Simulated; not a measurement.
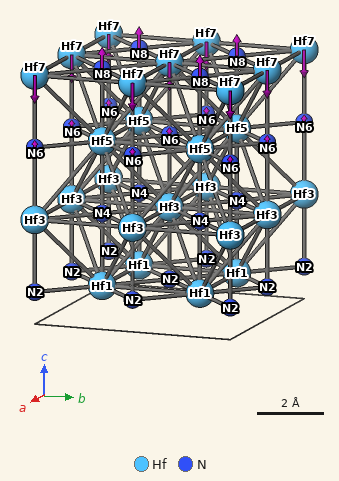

A constrained relaxation of a slab of composition HfN (cut from the Fm-3m phase). The starting structure is drawn; purple arrows show the displacements, magnified 10 times.

A ball-and-stick model of the 2 × 2 repeat of the cell, outlined in the plane, without the vacuum, seen slightly off an axis.

Case: clean slab, lower half held. The slab is the (1 0 0) face of HfN. 4 atoms are held fixed.

Theory: DFT PBEsol, scalar-relativistic, plane waves, PAW.

Input
```yaml
crystal:
  lattice:
    - [3.1830776025, 0.0, 0.0]
    - [0.0, 3.1830776025, 0.0]
    - [0.0, 0.0, 23.7523272733]
  atoms:
    - { symbol: Hf, position: [0.5, 0.5, 0.35785967] }
    - { symbol: "N", position: [0.0, 0.0, 0.35785967] }
    - { symbol: Hf, position: [0.0, 0.0, 0.45261989] }
    - { symbol: "N", position: [0.5, 0.5, 0.45261989] }
    - { symbol: Hf, position: [0.5, 0.5, 0.54738011] }
    - { symbol: "N", position: [0.0, 0.0, 0.54738011] }
    - { symbol: Hf, position: [0.0, 0.0, 0.64214033] }
    - { symbol: "N", position: [0.5, 0.5, 0.64214033] }
basis:
  ecutwfc: 420
kpoints:
  mp_grid: { grid: [9, 9, 1] }
hamiltonian:
  xc: pbesol
scf:
  occupations: { method: gaussian, width: 0.1 }
output:
  forces: true
  eigenvalues: true
  write_density: true
  write_potential: true
  elf: true
  volumetric_format: npy
relax:
  adjacent_minimum: "off"
  f_tol: 0.03
  max_steps: 70
  constraints: [{ sites: [0, 1, 2, 3] }]
efield:
  axis: 3
  dipole_correction: true
  ramp_width: 0.04
```

Run as
```bash
dft run input.yaml --threads 2 --pin off --max-ram 5120MiB --backend cpu --events-out ev --progress --plain --runs-dir out
```

Question: What happened in the run?

Answer: The atom that moves furthest is Hf7 (0.090 Å along the normal (−c)). Largest moves by element: Hf 0.090 Å, N 0.070 Å. The cell doesn't change. Near-neighbour distances that change, for instance: N6–Hf7 2.251 → 2.136 Å, Hf5–N8 2.251 → 2.325 Å, Hf5–Hf7 3.183 → 3.123 Å, Hf3–N6 2.251 → 2.275 Å. Bond angles that change, for instance: Hf7–N8–Hf7 180.0° → 171.9°, Hf5–N8–Hf7 90.0° → 85.9°. The energy falls by 0.121 eV per cell of the calculation in 3 accepted moves (4 points after the start). The largest force component left free by the constraints goes from 1.5 to 0.011 eV/Å. 1 step only repeated the SCF at the same geometry.

Timing: a run of the PBEsol relaxation behind this (8 atoms in its input) took 1.8 min on 2 threads of Arm Neoverse V1, with a peak memory of 0.62 GiB. The host was shared, so the time is rough. The program was a development build.
